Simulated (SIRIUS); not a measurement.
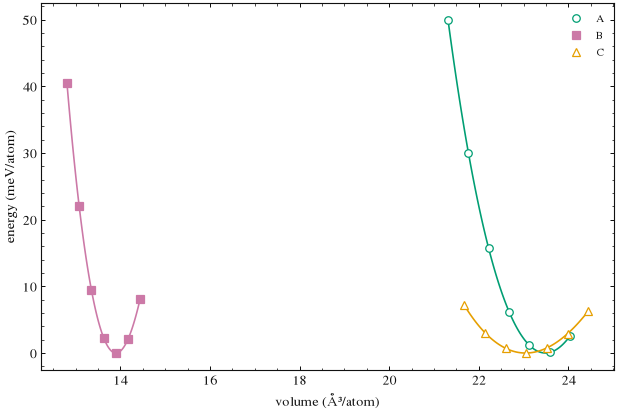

The figure shows the energy against volume, with one curve for each compound, for AlAs, BAs and GaF (all in space group F-43m (No. 216)). The labels are replaced by letters.

Calculation (SIRIUS 7.12.0): all-electron LAPW DFT, no spin polarisation; energies at scaled volumes of the given cell, shape and fractions fixed, counted from the fit's minimum, third-order Birch-Murnaghan fit. Level: PBE.

occupations Fermi–Dirac; smearing width 0.05 eV; potentials all electron FP LAPW.

Question: Which letter stands for which compound?

Answer: A: AlAs; B: BAs; C: GaF.

Cost: 3 timed runs behind this (PBE equation of state; inputs of 2 atoms) took 4.3 to 13 min of wall time each, on one thread of Arm Neoverse V2. The hosts were shared, so the times are rough.
